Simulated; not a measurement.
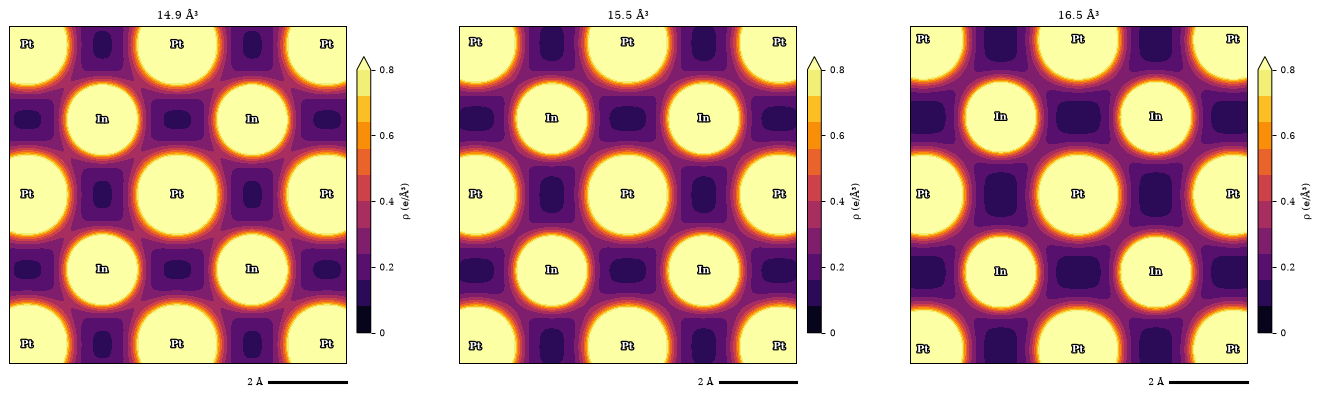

InPt3. The valence charge density (pseudo) of cells scaled evenly to different volumes (given per atom above each panel), on the (001) plane of each (indices in the axes of the cell below), at one length scale and on one colour scale.

Theory: Kohn-Sham DFT of a periodic cell, LDA, built-in PAW.

The density is the valence pseudo-density of a PAW calculation; it isn't the true density close to the nuclei.

The largest cell:

```cif
data_structure
_symmetry_space_group_name_H-M 'P 1'
_symmetry_Int_Tables_number 1
_cell_length_a 4.0405
_cell_length_b 4.0405
_cell_length_c 4.0405
_cell_angle_alpha 90.000
_cell_angle_beta 90.000
_cell_angle_gamma 90.000
_cell_volume 65.96
loop_
_atom_site_label
_atom_site_type_symbol
_atom_site_fract_x
_atom_site_fract_y
_atom_site_fract_z
_atom_site_occupancy
Pt1 Pt 0.50000 0.00000 0.50000 1
Pt2 Pt 0.00000 0.50000 0.50000 1
Pt3 Pt 0.50000 0.50000 0.00000 1
In1 In 0.00000 0.00000 0.00000 1
```

| volume (Å³/atom) | In–Pt contact in the plane (Å) | ρ at its midpoint (e/Å³) | pressure (GPa) | 
| --- | --- | --- | --- |
| 14.91 | 2.762 | 0.336 | 12.2 | 
| 15.54 | 2.801 | 0.314 | 0.7 | 
| 15.86 | 2.820 | ? | ? | 
| 16.49 | 2.857 | 0.284 | −12.0 | 

Q: What values belong in the row with question marks?

A: Over the known rows ln ρ falls by 1.77 per Å of In–Pt distance (a least-squares line), which gives 0.303 e/Å³ at 2.820 Å; the calculation gives 0.303 e/Å³. For the pressure, a straight line in volume between the neighbouring rows gives −3.6 GPa; the calculation gives −4.1, lower because pressure rises ever faster on compression.

Timing: 4 timed runs behind this (LDA single point; inputs of 4 atoms) needed 1.6 to 2.1 s of wall time each, on 2 threads of AMD EPYC 7R43 (Zen 3). Launch command: `dft run input.yaml --threads 2 --pin off --max-ram 5632MiB --backend cpu --events-out ev --progress --plain --runs-dir out`. The hosts were shared, so the times are rough. The program was a development build.
